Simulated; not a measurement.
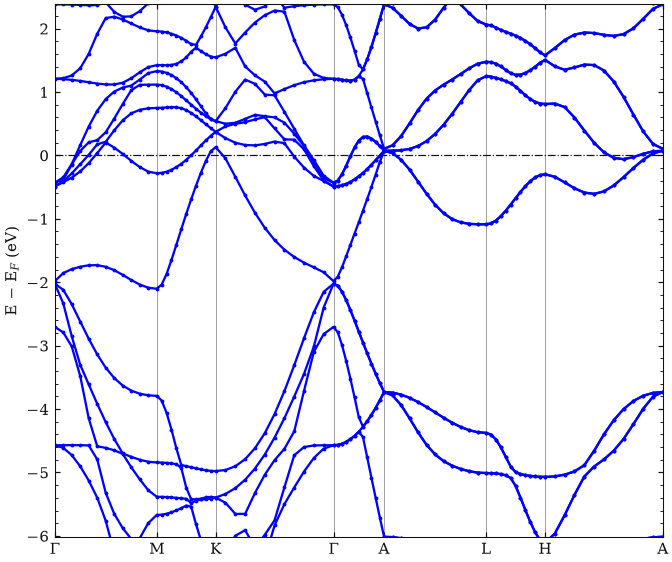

Band structure. Energies are counted from the Fermi level. The path runs straight from each named point to the next.

Which system does the plot belong to?
A. NbPd₂, space group Immm (No. 71), 3 atoms in the primitive cell (a = 4.87 Å, b = 4.87 Å, c = 4.87 Å, α = 146.15°, β = 132.21°, γ = 59.84°); PBEsol+SOC
B. fcc Hf, space group Fm-3m (No. 225), 1 atom in the primitive cell (cubic a = 4.440 Å); r2SCAN+SOC
C. Ni, space group I4/mmm (No. 139), 1 atom in the primitive cell (a = 2.457 Å, c = 3.545 Å (tetragonal axes)); PBE
D. NiAs-type TiSe, space group P6_3/mmc (No. 194), 4 atoms in the cell (a = 3.559 Å, c = 6.220 Å (hexagonal axes)); r2SCAN

Answer. D. A metal: 5 bands cross the Fermi level along this path. Bands cross the Fermi level on Γ–M, M–K, K–Γ, Γ–A, A–L and H–A, and not on L–H. At K the nearest levels lie 4.98 eV below and 0.13 eV above the Fermi level. A hexagonal (primitive) lattice: the path Γ–M–K–Γ–A–L–H–A runs through the special points of its Brillouin zone.

Computed with an electronic-structure code: r2SCAN, all-electron LAPW, no spin polarisation, no spin-orbit coupling, 9×9×5 k mesh, Fermi-Dirac smearing of 0.05 eV.

Spin-orbit coupling is left out, which matters for Se. The cell is at 4 GPa in this functional. Bands are joined in order of energy, so crossings between the computed points show as kinks or gaps.

Wall times: PBE band structure, 1.9 s; r2SCAN band structure (4 atoms), 7.9 s; r2SCAN band structure with spin-orbit coupling, 17 s; PBEsol band structure with spin-orbit coupling (3 atoms), 58 s. They ran on 2 threads of various AMD EPYC, Arm Neoverse and Intel Xeon processors. Each time covers all that its run computed. The hosts were shared, so the times are rough. The program was a development build.
